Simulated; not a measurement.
# Calculations on AgO

## 1. Vibrations

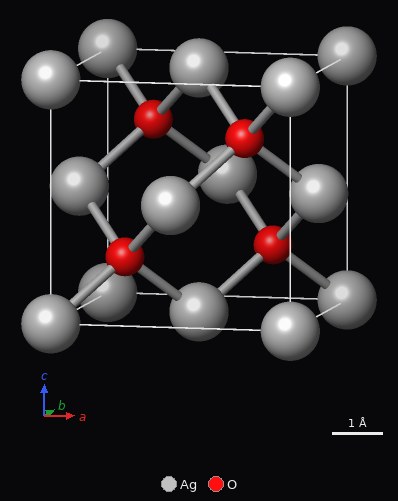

Lattice vibrations of crystalline AgO, space group F-43m (No. 216), at the zone centre. A ball-and-stick model of the conventional cell (4 times the calculation's cell), seen slightly off an axis. Lengths and directions refer to the drawn axes.

These are results of DFT PBEsol, scalar-relativistic, plane waves, PAW, not measurements.

Input
```yaml
crystal:
  lattice:
    - [0.0, 2.4780493031, 2.4780493031]
    - [2.4780493031, 0.0, 2.4780493031]
    - [2.4780493031, 2.4780493031, 0.0]
  atoms:
    - { symbol: Ag, position: [0.0, 0.0, 0.0] }
    - { symbol: O, position: [0.75, 0.75, 0.75] }
basis:
  ecutwfc: 420
kpoints:
  mp_grid: { grid: [14, 14, 14] }
hamiltonian:
  xc: pbesol
scf:
  occupations: { method: fermi_dirac, width: 0.15 }
output:
  eigenvalues: true
phonons:
  method: dfpt
  eigenvectors: true
```

Launched with:
```bash
dft run input.yaml --threads 1 --pin off --max-ram 3072MiB --backend cpu --events-out ev --progress --plain --runs-dir out
```

The frequencies depend somewhat on the k-mesh and the smearing.

Which optical modes does it have, at what frequencies, and is it stable there?

The calculation's cell holds 2 atoms, so there are 3 optical modes, in 1 level. The optical modes span T₂. No level is unstable.

| level | symmetry | frequency (cm⁻¹) | activity |
| --- | --- | --- | --- |
| 1 | T₂ | 233 | infrared- and Raman-active |

In this calculation the crystal has no gap, so free carriers would screen its infrared response.

The displacement patterns (one member of each degenerate set):

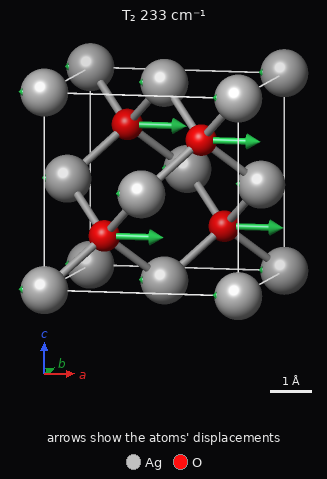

## 2. Vibrations

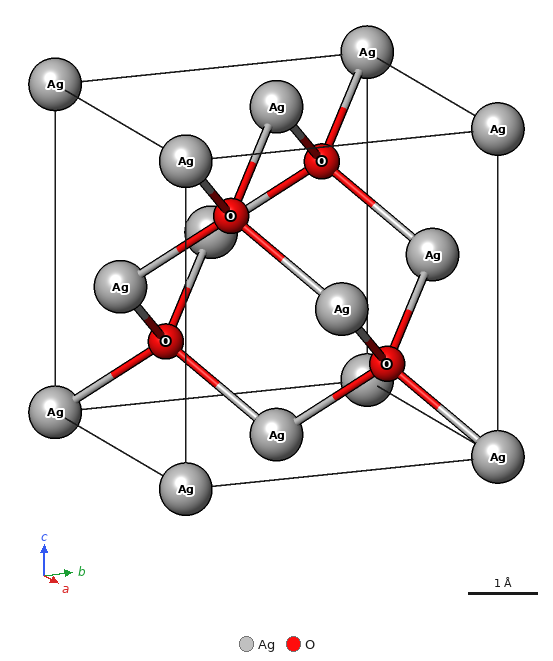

Lattice vibrations of crystalline AgO at 0.98 times its rest volume, space group F-43m (No. 216), at the zone centre. Style: ball-and-stick. Shown: the conventional cell (4 times the calculation's cell), slightly off an axis. Lengths and directions refer to the drawn axes.

Theory: DFT PBEsol, scalar-relativistic, plane waves, PAW.

The input:
```yaml
crystal:
  lattice:
    - [0.0, 2.4614175986, 2.4614175986]
    - [2.4614175986, 0.0, 2.4614175986]
    - [2.4614175986, 2.4614175986, 0.0]
  atoms:
    - { symbol: Ag, position: [0.0, 0.0, 0.0] }
    - { symbol: O, position: [0.75, 0.75, 0.75] }
basis:
  ecutwfc: 420
kpoints:
  mp_grid: { grid: [14, 14, 14] }
hamiltonian:
  xc: pbesol
scf:
  occupations: { method: fermi_dirac, width: 0.15 }
output:
  eigenvalues: true
phonons:
  method: dfpt
  eigenvectors: true
```

Command:
```bash
dft run input.yaml --threads 1 --pin off --max-ram 3072MiB --backend cpu --events-out ev --progress --plain --runs-dir out
```

The frequencies depend somewhat on the k-mesh and the smearing.

Q: Which optical modes does it have, at what frequencies, and is it stable there?

A: The calculation's cell holds 2 atoms, so there are 3 optical modes, in 1 level. The optical modes span T₂. No level is unstable.

```tsv
level	symmetry	frequency (cm⁻¹)	activity
1	T₂	248	infrared- and Raman-active
```

In this calculation the crystal has no gap, so free carriers would screen its infrared response.

The modes drawn as arrows (one member of each degenerate set):

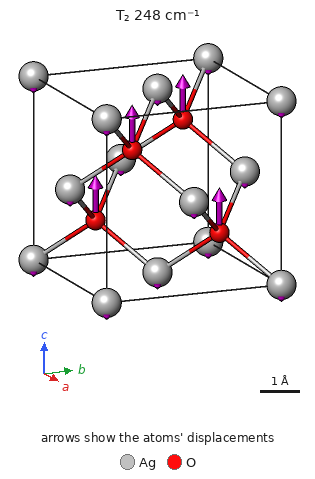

## 3. One mode

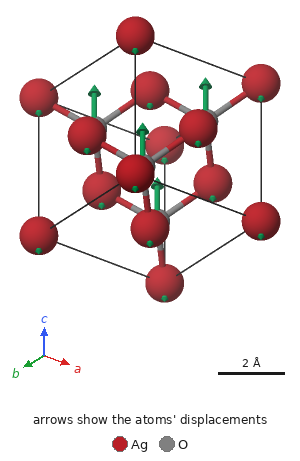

One vibrational mode of a crystal of AgO relaxed at 6 GPa at the zone centre. Displacements are drawn as green arrows; their common scale and sign are arbitrary. Style: ball-and-stick. Shown: the conventional cell (4 times the calculation's cell), from a free direction. Lengths and directions refer to the drawn axes.

All numbers below come from an electronic-structure code, DFT PBEsol, scalar-relativistic, plane waves, PAW.

Input
```yaml
crystal:
  lattice:
    - [0.0, 2.437225957, 2.437225957]
    - [2.437225957, 0.0, 2.437225957]
    - [2.437225957, 2.437225957, 0.0]
  atoms:
    - { symbol: Ag, position: [0.0, 0.0, 0.0] }
    - { symbol: O, position: [0.75, 0.75, 0.75] }
basis:
  ecutwfc: 420
kpoints:
  mp_grid: { grid: [14, 14, 14] }
hamiltonian:
  xc: pbesol
scf:
  occupations: { method: fermi_dirac, width: 0.15 }
output:
  eigenvalues: true
phonons:
  method: dfpt
  eigenvectors: true
```

Command:
```bash
dft run input.yaml --threads 1 --pin off --max-ram 3072MiB --backend cpu --events-out ev --progress --plain --runs-dir out
```

The frequencies depend somewhat on the k-mesh and the smearing.

Q: Describe the mode and give its frequency.

A: This is the T₂ mode (triply degenerate; one member of the set is drawn) at 33.5 meV, the only optical level, infrared- and Raman-active by symmetry. The O sublattice moves against the Ag sublattice, along c; the kinetic energy is shared as O 87 %, Ag 13 %. In this calculation the crystal has no gap, so free carriers would screen its infrared response.

## 4. One mode

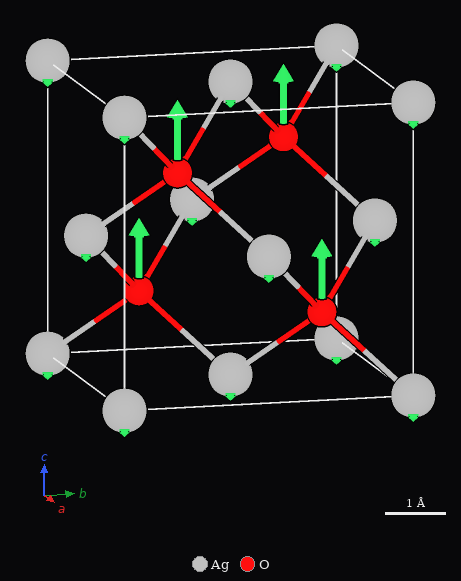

One vibrational mode of solid AgO at 1.02 times its rest volume at the zone centre. The green arrows give the relative displacements of the atoms. A ball-and-stick model of the conventional cell (4 times the calculation's cell), seen slightly off an axis. Lengths and directions refer to the drawn axes.

These are results of DFT PBEsol, scalar-relativistic, plane waves, PAW, not measurements. Set-up: plane-wave cutoff 420 eV; k-point mesh 14 × 14 × 14; occupations fermi dirac; smearing width 0.15 eV; no spin polarisation.

The frequencies depend somewhat on the k-mesh and the smearing.

### Give the symmetry, activity and frequency of this mode.

This is the T₂ mode (triply degenerate; one member of the set is drawn) at 27.0 meV, the only optical level, infrared- and Raman-active by symmetry. The O sublattice moves against the Ag sublattice, along c; the kinetic energy is shared as O 87 %, Ag 13 %. In this calculation the crystal has no gap, so free carriers would screen its infrared response.

## 5. Softest mode

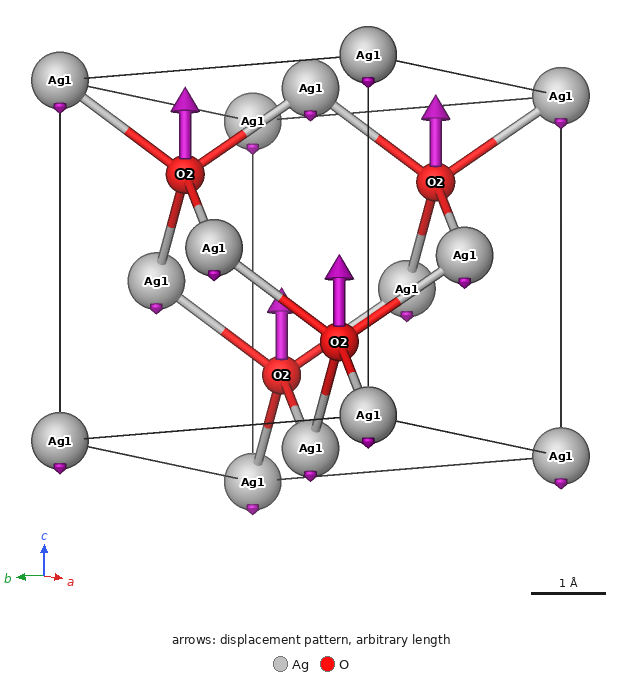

The lowest optical mode of solid AgO relaxed at 2 GPa, space group F-43m (No. 216), at the zone centre. Displacements are drawn as purple arrows; their common scale and sign are arbitrary. Style: ball-and-stick. Shown: the conventional cell (4 times the calculation's cell), from a free direction. Lengths and directions refer to the drawn axes.

Computed with DFT PBEsol, scalar-relativistic, plane waves, PAW. (plane-wave cutoff 420 eV; k-point mesh 14 × 14 × 14; occupations fermi dirac; smearing width 0.15 eV; target pressure 2 GPa; no spin polarisation)

The frequencies depend somewhat on the k-mesh and the smearing.

> Is this crystal at a minimum with respect to the drawn distortion?

Yes: this softest mode has a real frequency, and so have all others here. That speaks for this wave vector alone: the rest of the zone isn't judged here. This is the T₂ mode (triply degenerate; one member of the set is drawn) at 246 cm⁻¹, the only optical level, infrared- and Raman-active by symmetry. The O sublattice moves against the Ag sublattice, along c; the kinetic energy is shared as O 87 %, Ag 13 %. In this calculation the crystal has no gap, so free carriers would screen its infrared response.

Run times: 5 timed runs behind this (PBEsol phonon) took 30 to 41 s of wall time each (median 31 s), on one thread of Arm Neoverse V1 or Arm Neoverse V2. The hosts were shared with other jobs. The program was a development build.
